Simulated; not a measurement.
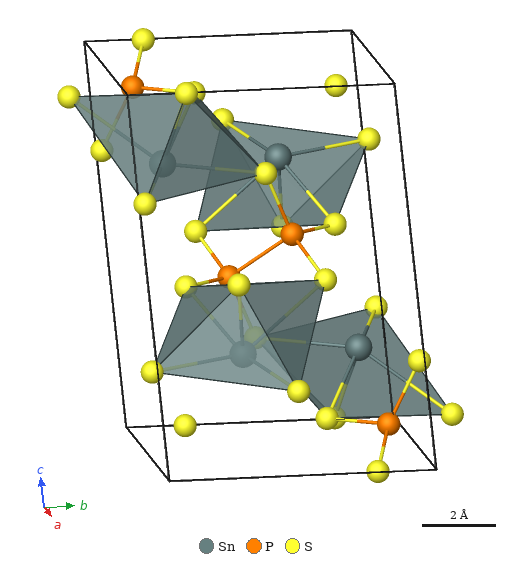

Shown here is a polyhedral view of the crystal, taken slightly off an axis. The edges of the conventional unit cell are marked. Some atoms of the next cells are drawn as well.

SnPS3, space group P2_1/c (No. 14), a = 6.530 Å, b = 7.465 Å, c = 11.363 Å, α = 90.00°, β = 123.95°, γ = 90.00°. Source of the structure: a structure listed in the Materials Project. Earlier steps of the study may have refined or changed the cell and positions. It was run through an electronic-structure code as a DFT input.

This one geometry was computed with an electronic-structure code (DFT, plane waves, PAW) at five levels of theory: HSE06, r2SCAN, PBE, PBE with spin-orbit coupling and PBE0.

> Which level gives the highest pressure at this volume, and what does that say about its equilibrium volume?

Highest: PBE (2.3 GPa) and PBE with spin-orbit coupling (2.3 GPa), which points to the largest equilibrium volume. Lowest, with the smallest volume: HSE06 (0.5 GPa), r2SCAN (0.8 GPa) and PBE0 (0.4 GPa). Levels within 0.5 GPa of each other can't be told apart.

> How does the band gap change with the level of theory?

PBE with spin-orbit coupling: a gap of 1.57 eV, indirect; PBE: a gap of 1.60 eV, indirect; r2SCAN: a gap of 1.82 eV, indirect; HSE06: a gap of 2.22 eV, indirect; PBE0: a gap of 2.86 eV, indirect.

> Collect the results in a table.

| level | cutoff (eV) | k-mesh of the run's cell | gap (eV) | pressure (GPa) |
| --- | --- | --- | --- | --- |
| HSE06 | 420 | 4×2×2 | 2.22 | 0.5 |
| r2SCAN | 500 | 6×4×4 | 1.82 | 0.8 |
| PBE | 420 | 6×4×4 | 1.60 | 2.3 |
| PBE with spin-orbit coupling | 420 | 6×4×4 | 1.57 | 2.3 |
| PBE0 | 420 | 4×2×2 | 2.86 | 0.4 |

Gaps are taken on the k-mesh, the band path or extra points of each run.

Timing: 5 timed runs behind this (inputs of 20 atoms) took 37 s to 3.8 min of wall time each (median 38 s), on one NVIDIA H100 GPU, with 2 threads of AMD EPYC 7R13 (Zen 3). Among them: PBE band structure, 37 s; r2SCAN single point, 38 s; HSE06 single point, 3.6 min; PBE0 single point, 3.8 min. This isn't a like-for-like benchmark. The hosts were shared, and the program was a development build.
